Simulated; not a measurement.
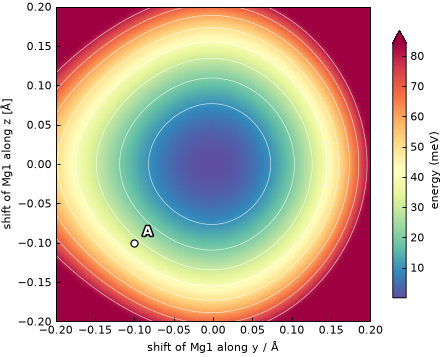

MgO (P-6m2, No. 187; 2 atoms in the cell). 
- Atom Mg1 is moved over a plane while all other atoms and the cell stay fixed (its periodic images move with it) (x along [1 0 0], y along [1 2 0], z along [0 0 1] of the conventional cell).
- Coordinates scanned: (1) shift of Mg1 along y; (2) shift of Mg1 along z.
- The grid has 5 × 5 points; 15 points were computed and 10 follow by symmetry.
- All energies are given in meV per cell relative to the lowest grid point.
- The reference cell is the one listed in the database, not relaxed at this level.
- These are results of DFT PBEsol, scalar-relativistic, plane waves, PAW, not measurements. Settings: cutoff 420 eV, k-mesh 9×9×8 in the order of the run's cell vectors, gaussian smearing 0.05 eV, no spin polarisation.

In the figure: a smooth colour map with a few white contour lines, one colour for all values above the top of the scale, the point A. Between grid points the surface is interpolated.

> Which way does the force act at A, and how strong is it?

A, at shift of Mg1 along y = −0.1 Å, shift of Mg1 along z = −0.1 Å, is not a stationary point. The computed force is 0.47 eV/Å in the plane, pointing up and right in the picture (components 0.30 and 0.37 eV/Å).
